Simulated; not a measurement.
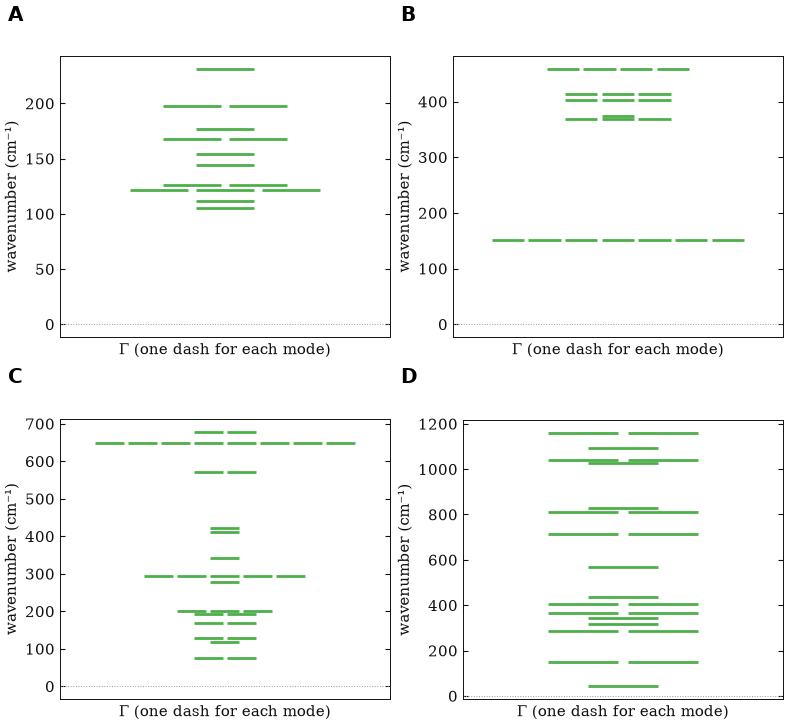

Each panel shows the zone-centre optical phonon frequencies (the three acoustic modes are left out) for one of these solids: CoSn₂, I4/mcm (No. 140), 17.3 Å³/atom; Si, Ia-3 (No. 206), 17.7 Å³/atom; SiO₂, R32 (No. 155), 15.7 Å³/atom; Ti₃AlC₂, P6_3/mmc (No. 194), 12.1 Å³/atom.

Method: harmonic phonon frequencies at the zone centre with atoms at rest in the given cell, without the long-range term of polar modes, the three translations left out, imaginary frequencies are negative; plane waves with PAW datasets, Γ-centred k mesh. Level: LDA, no spin polarisation.

**Which panel belongs to which solid?**

A is CoSn₂ (modes from 105.0 to 231.4 cm⁻¹); B is Si (modes from 151.8 to 461.2 cm⁻¹); C is Ti₃AlC₂ (modes from 76.4 to 683.0 cm⁻¹); D is SiO₂ (modes from 42.1 to 1159.5 cm⁻¹).

For CoSn₂, limits of the calculation: metal sensitive to the k mesh; no spin polarisation, a magnetic state may lie lower.

For Si, limits of the calculation: metal sensitive to the k mesh.

For Ti₃AlC₂, limits of the calculation: metal sensitive to the k mesh.

Timing: 4 timed runs behind this (LDA phonon) needed 42 s to 4 min of wall time each, on 4 threads of virtual AMD Turin (Zen 5). Launch command: `dft run input.yaml --threads 4 --pin off --max-ram 12288MiB --backend cpu --events-out ev --progress --plain --runs-dir out`. The hosts were shared, and the program was a development build.
